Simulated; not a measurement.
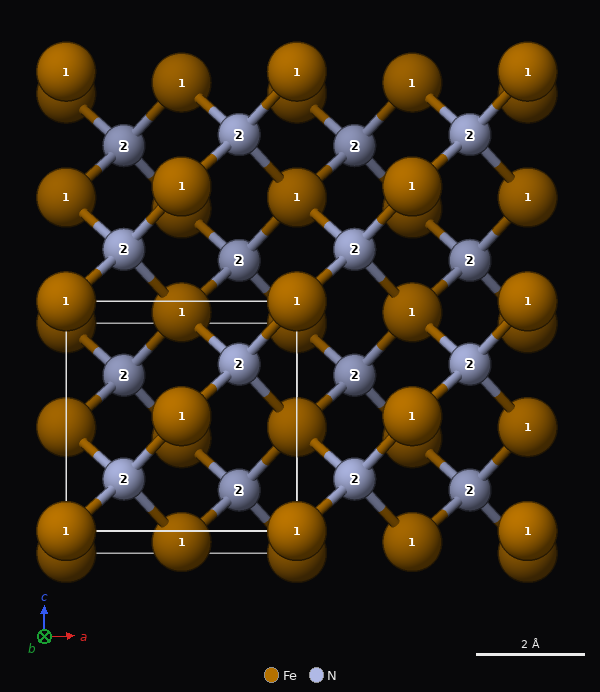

Reference structure: crystalline FeN (set up in F-43m). Style: ball-and-stick. Shown: the conventional cell (4 times the calculation's cell), repeated 2 × 1 × 2 with one cell outlined, from a free direction. Lengths and directions refer to the drawn axes.

Level of theory: DFT, PBEsol, PAW with the program's default frozen-core files, scalar-relativistic. Set-up: plane-wave cutoff 420 eV; k-point mesh 13 × 13 × 13; occupations fermi dirac; smearing width 0.05 eV; collinear spin.

Change: All lengths are scaled by +1.3 % (volume +4.0 %), the atoms keeping their fractional coordinates. No relaxation follows.

### What is the effect?

It costs 65.8 meV per atom. Pressure: −22.7 GPa before, −29.6 GPa after. All forces vanish by symmetry. Near-neighbour distances before and after: Fe–N 1.865 → 1.890 Å. The space group stays F-43m (No. 216).

Run times: of two timed runs behind this (inputs of 2 atoms), the shorter took 8.9 s of wall time and the longer 12 s, on one thread (processor not recorded). The program was a development build.
